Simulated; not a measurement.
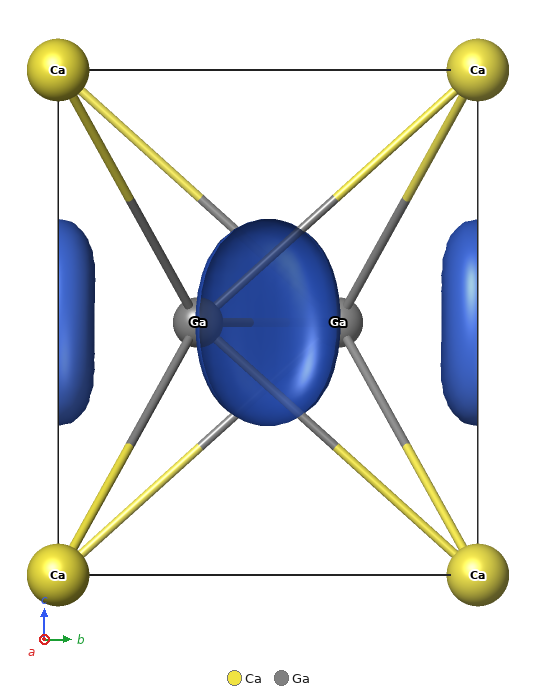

Figure. CaGa₂. Bonding charge density, ρ(crystal) − Σ ρ(neutral atoms): blue surfaces at +0.04, none at −0.04 e/Å³, in the conventional cell seen along the a axis (the regions close to the nuclei are left out). Cores are masked to 1.0 Å (Ca) and 0.8 Å (Ga).

Space group P6/mmm. The cell comes from a database of computed structures, not from a measurement.

These are results of an electronic-structure code, DFT PBE, scalar-relativistic, plane waves, PAW, not measurements.

Core electrons are frozen (PAW), so the fields are smoothed inside the atomic spheres.

```xyz
3
Lattice="4.2389 0.0000 0.0000 -2.1194 3.6710 0.0000 0.0000 0.0000 4.4164" Properties=species:S:1:pos:R:3 pbc="T T T"
Ca    0.0000    0.0000    0.0000
Ga    0.0000    2.4473    2.2082
Ga    2.1195    1.2236    2.2082
```

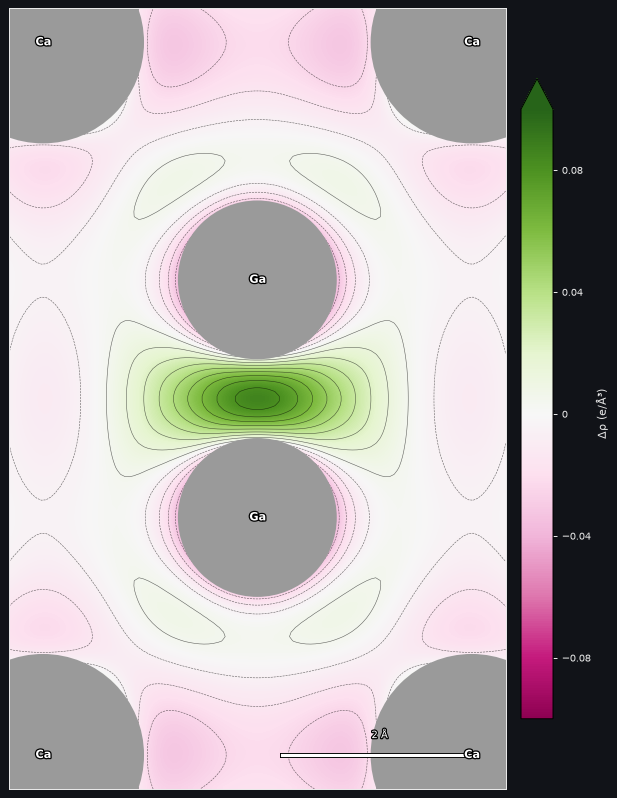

Also shown: a map on the (110) plane of the conventional cell, with grey discs over the atomic cores.

**What does the deformation density say about the bonding?**

Ga–Ga (2.45 Å): Δρ is +0.09 e/Å³ at the midpoint, where it peaks: a build-up of bond charge.
Ca–Ga (3.30 Å): Δρ is about zero at the midpoint.
Over the whole cell, outside the masked cores, the largest gain, 0.09 e/Å³, lies 1.2 Å from a gallium nucleus, and the largest loss, 0.03 e/Å³, lies 1.3 Å from a calcium nucleus.
In all about 0.19 e an atom is rearranged against the free atoms.
Bader charges: Ca +1.34 and Ga −0.67 e. Among metals such charges hang on how the charge between the atoms is shared out.

The run behind this (3 atoms in its input) took 6.6 s of wall time on 2 threads of Intel Xeon 6975P-C (Granite Rapids), with a peak memory of 0.44 GiB. Command: `dft run input.yaml --threads 2 --pin off --max-ram 5120MiB --backend cpu --events-out ev --progress --plain --runs-dir out`. The host was shared, and the program was a development build.
